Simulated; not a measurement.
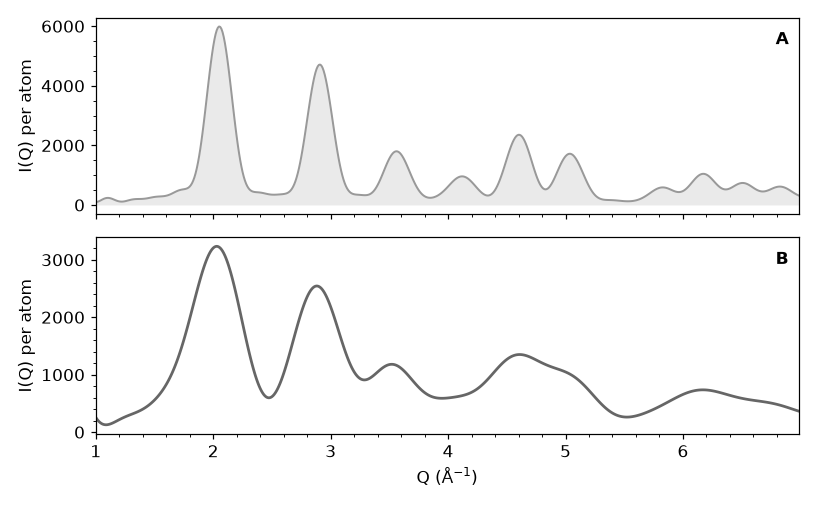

X-ray scattering of spheres cut from the crystal structure of AgSbTe2 (R-3m, a = 4.339 Å, b = 4.339 Å, c = 20.873 Å, α = 90.00°, β = 90.00°, γ = 120.00°), calculated atom by atom with the Debye equation (B = 0.5 Å², no relaxation of the surface). It is based on the end point of a relaxation with DFT, PAW plane waves, r2scan.

Q: The spheres are 14 and 28 Å across. Which curve is which?

A: curve A: 28 Å (413 atoms); curve B: 14 Å (57 atoms). Peak widths go roughly as 2π/D, so the largest sphere has the sharpest peaks.

Q: Index the main peaks of the largest sphere.

A: Q ≈ 2.05 Å⁻¹: 104; Q ≈ 2.91 Å⁻¹: 110 + 018; Q ≈ 3.56 Å⁻¹: 024 + 0 0 12; Q ≈ 4.12 Å⁻¹: 208; Q ≈ 4.60 Å⁻¹: 214 + 1 1 12; Q ≈ 5.04 Å⁻¹: 300 + 128 + 1 0 16.

The run behind this (4 atoms in its input) took 2 min (wall time) on 2 threads of Arm Neoverse V1. The host was shared, and the program was a development build.
